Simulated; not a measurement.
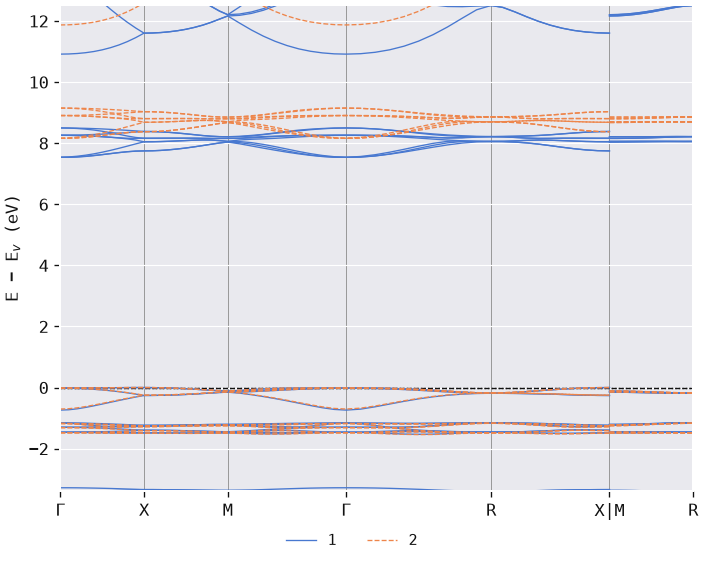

Band structures of N, space group P2_13, 8 atoms in the cell (cubic a = 5.815 Å), by two methods on the same cell. Each is counted from its own valence-band top.

Q: Which curve is which? The methods: BLYP, r2SCAN.

A: 1 is BLYP; 2 is r2SCAN. BLYP gives a gap of 7.54 eV along the path and r2SCAN gives a gap of 8.16 eV along the path.

Settings. BLYP: built-in PAW, no spin polarisation, no spin-orbit coupling, 5×5×5 k mesh, 420 eV cutoff, Gaussian smearing of 0.05 eV. r2SCAN: built-in PAW, no spin polarisation, no spin-orbit coupling, 5×5×5 k mesh, 500 eV cutoff, Fermi-Dirac smearing of 0.05 eV.

The PAW data sets were made with another functional. LDA, GGA and most meta-GGA functionals understate gaps.

Timing: of two timed runs behind this, the shorter took 6.7 s of wall time and the longer 22 s, on 4 threads of Intel Xeon Platinum 8488C (Sapphire Rapids) or Intel Xeon at 2.5 GHz (Skylake/Cascade Lake). Shared hosts; development build.
